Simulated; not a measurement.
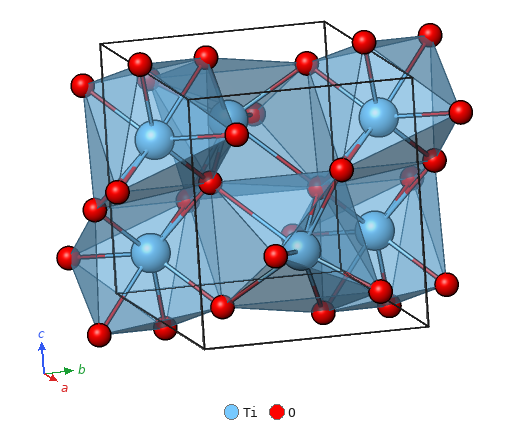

Drawn in the polyhedral manner and seen slightly off an axis. The conventional unit cell is drawn as a box. A few atoms beyond the faces are included.

TiO₂, space group P2_1/c (No. 14), a = 4.86 Å, b = 4.91 Å, c = 5.10 Å, α = 90.00°, β = 100.28°, γ = 90.00°.

Method: DFT, PBE, plane waves, PAW; plane-wave cutoff 420 eV, k-points about 0.22 Å⁻¹ apart, Fermi-Dirac smearing of 0.02 eV, no spin polarisation.

What is the band gap, if any?

A semiconductor at this level, with a gap of 2.37 eV, indirect; the smallest direct gap is 2.40 eV.

Origin of the cell: a structure listed in the Materials Project. The geometry is the end of a relaxation with the program, DFT, PBE, plane waves, PAW.

The PBE relaxation behind this (12 atoms in its input) took 52 s (wall time) on one NVIDIA H100 GPU, with 2 threads of AMD EPYC 7R13 (Zen 3). The host was shared, so the time is rough. The program was a development build.
